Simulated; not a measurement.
System: HgPt, space group P4/mmm (No. 123).

The given structure:
```xyz
2
Lattice="2.9710 0.0000 0.0000 0.0000 2.9710 0.0000 0.0000 0.0000 3.8250" Properties=species:S:1:pos:R:3 pbc="T T T"
Hg    0.0000    0.0000    0.0000
Pt    1.4855    1.4855    1.9125
```

Calculation: one atom of a crystal moved over a plane, all else fixed, by plane-wave density functional theory with PAW datasets, free energies less that of the undisturbed cell. Level: PBEsol, no spin polarisation.

wave cutoff 420 eV; k mesh 16×16×12; occupations Gaussian; smearing width 0.15 eV; k shift (0, 0, 0) (mesh steps); start as given; moved atom 2; direction 1 (1, 0, 0) (Cartesian unit vector); direction 2 (0, 0, 1) (Cartesian unit vector).

Predict the map of the energy change over displacement d2 and displacement d1. The grid: displacement d2 −0.3, −0.15, 0, 0.15, 0.3 Å; displacement d1 −0.3, −0.15, 0, 0.15, 0.3 Å.

At the origin the energy is lower than all eight neighbouring grid points, so a minimum lies at or close to the given structure. The energy change is least, 0.0000 eV/cell, at displacement d2 of 0 Å and displacement d1 of 0 Å, and largest, 0.7480 eV/cell, at displacement d2 of −0.3 Å and displacement d1 of −0.3 Å (and at equivalent points). Near the origin the softest direction lies along displacement d1; the curvature across the valley is 2.1 times that along it.

Energy change (eV/cell); rows displacement d1 (Å), columns displacement d2 (Å):
```tsv
	-0.3	-0.15	0	0.15	0.3
-0.3	0.7480	0.3263	0.1899	0.3263	0.7480
-0.15	0.5079	0.1610	0.0486	0.1610	0.5079
0	0.4262	0.1044	0.0000	0.1044	0.4262
0.15	0.5079	0.1610	0.0486	0.1610	0.5079
0.3	0.7480	0.3263	0.1899	0.3263	0.7480
```

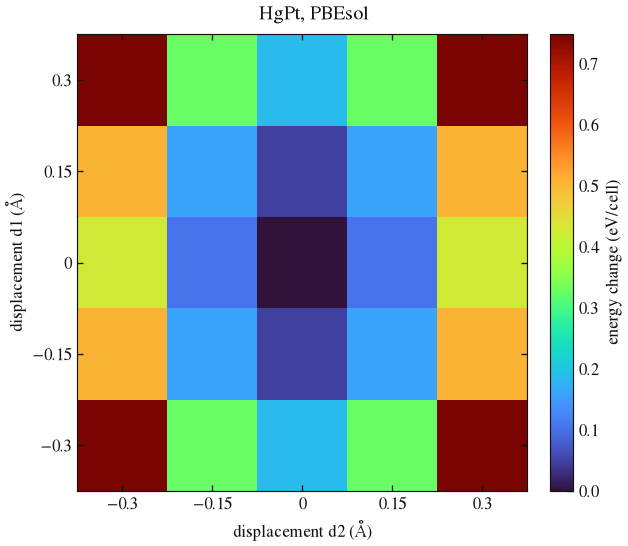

Keep in mind: reference crystal is not relaxed.

Cost: 9 of the runs behind this (PBEsol single point; inputs of 2 atoms) took 23 s to 1.9 min of wall time each (median 73 s), on one thread of Arm Neoverse N1. Launch command: `dft run input.yaml --threads 1 --pin off --max-ram 2560MiB --backend cpu --events-out ev --progress --plain --runs-dir out`. The hosts were shared, and the program was a development build.
